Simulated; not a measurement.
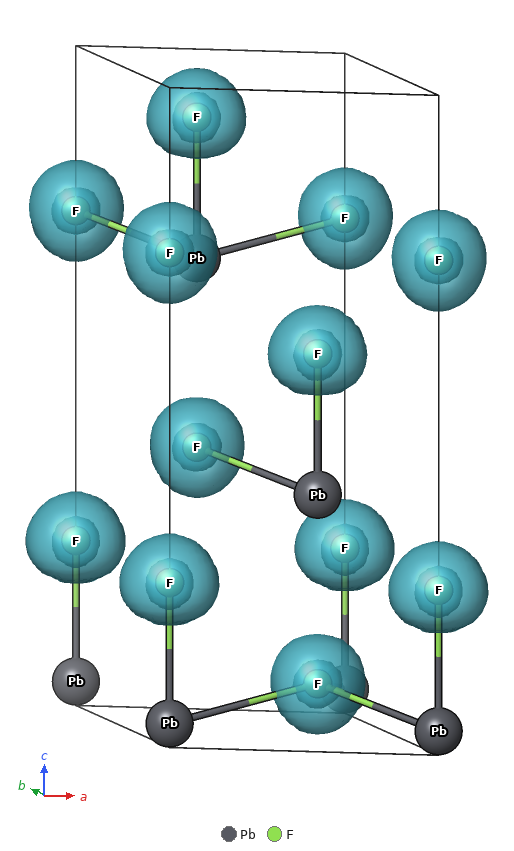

*PbF2. Isosurface of the ELF at 0.75 (cyan), seen slightly off an axis. Only the valence region is drawn (cores and ρ < 0.01 e/Å³ removed). Sticks mark near contacts.*

Space group R3m; changed on purpose from its base cell (all Pb atoms moved +0.375 Å, as atom 1 towards its neighbour atom 2 (F) at 2.572 A); not relaxed (largest force 1.2 eV/Å); computed pressure about 6 GPa in this cell.

All numbers below come from an electronic-structure code, DFT PBE, scalar-relativistic, plane waves, PAW.

Core electrons are frozen (PAW), and the valence fields are smoothed inside the atomic spheres.

```
CELL_PARAMETERS angstrom
0.00000 2.96985 -2.96985
2.96985 0.00000 2.96985
5.93970 -5.93970 -5.93970
ATOMIC_POSITIONS crystal
Pb 0.33333 0.66667 0.70312
Pb 0.66667 0.33333 0.36978
Pb 0.00000 0.00000 0.03645
F 0.33333 0.66667 0.91667
F 0.66667 0.33333 0.58333
F 0.00000 0.00000 0.25000
F 0.00000 0.00000 0.75000
F 0.33333 0.66667 0.41667
F 0.66667 0.33333 0.08333
```

> What do the ELF domains correspond to?

At this value the surface marks out six regions wrapped around F (the valence shell of each), counted in one cell of 9 atoms. Any copies at cell faces, edges or corners count once.

Values along some short contacts:
Pb–F (2.20 Å): the ELF peaks at about 0.80 in the valence shell of F, 0.6 Å from its nucleus, and drops to about 0.15 between the two atoms: no shared electron pair shows on this line. Pb–F (2.47 Å): the ELF is about 0.15 at the midpoint; no localised pair shows between them.

Cost: the PBE single point behind this (3 atoms in its input) took 7.5 s (wall time) on one thread of Arm Neoverse V1, with a peak memory of 0.35 GiB. The command was `dft run input.yaml --threads 1 --pin off --max-ram 2560MiB --backend cpu --events-out ev --progress --plain --runs-dir out`. The host was shared with other jobs. The program was a development build.
